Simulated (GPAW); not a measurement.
System: SiO₂, space group P4_2/mnm (No. 136).

The given structure:
```cif
data_structure
_symmetry_space_group_name_H-M 'P 1'
_symmetry_Int_Tables_number 1
_cell_length_a 4.2332
_cell_length_b 4.2332
_cell_length_c 2.6935
_cell_angle_alpha 90.000
_cell_angle_beta 90.000
_cell_angle_gamma 90.000
_cell_volume 48.27
loop_
_atom_site_label
_atom_site_type_symbol
_atom_site_fract_x
_atom_site_fract_y
_atom_site_fract_z
_atom_site_occupancy
Si1 Si 0.00000 0.00000 0.00000 1
Si2 Si 0.50000 0.50000 0.50000 1
O1 O 0.80684 0.19316 0.50000 1
O2 O 0.30684 0.30684 0.00000 1
O3 O 0.19316 0.80684 0.50000 1
O4 O 0.69316 0.69316 0.00000 1
```

How it was computed, with GPAW 26.7.0: PAW DFT in plane waves, on a grid or in atomic orbitals, no spin polarisation; energies at scaled volumes of the given cell, shape and fractions fixed, counted from the fit's minimum, third-order Birch-Murnaghan fit. Level: LDA.

- k mesh: 5×5×8
- occupations: Fermi–Dirac
- smearing width: 0.05 eV
- potentials: GPAW PAW data sets (gpaw data 1.2.1)
- wave cutoff: 800 eV
- program settings: basis pw

Describe the result: the energy against volume. The volume takes the values 7.5618, 7.7227, 7.8836, 8.0444, 8.2053, 8.3662, 8.5271 Å³/atom.

A third-order Birch–Murnaghan fit gives V0 = 7.80 Å³/atom, B0 = 336 GPa and B′ = 4.3. The energy is 7.89 meV/atom at volume 7.5618 Å³/atom and 61.07 meV/atom at 8.5271 Å³/atom; the lowest computed point is at volume 7.7227 Å³/atom (0.77 meV/atom).

```json
{"volume (Å³/atom)": "7.5618", "energy (meV/atom)": "7.89"}
{"volume (Å³/atom)": "7.7227", "energy (meV/atom)": "0.77"}
{"volume (Å³/atom)": "7.8836", "energy (meV/atom)": "0.98"}
{"volume (Å³/atom)": "8.0444", "energy (meV/atom)": "7.74"}
{"volume (Å³/atom)": "8.2053", "energy (meV/atom)": "20.41"}
{"volume (Å³/atom)": "8.3662", "energy (meV/atom)": "38.37"}
{"volume (Å³/atom)": "8.5271", "energy (meV/atom)": "61.07"}
```

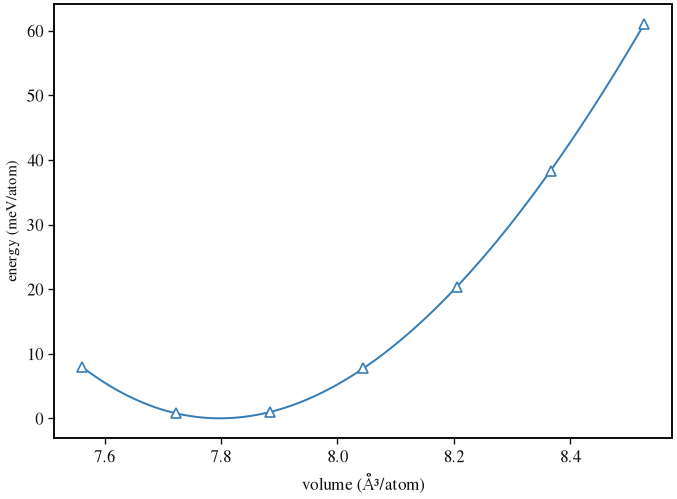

Limits of the calculation: the atomic fractions, and in a volume scan the shape, are frozen while scaling, which makes layered, chain and framework solids too stiff.

The LDA equation of state behind this (6 atoms in its input) took 6.2 min (wall time) on one thread of Intel Xeon Platinum 8488C (Sapphire Rapids). The host was shared with other jobs, which can slow a run.
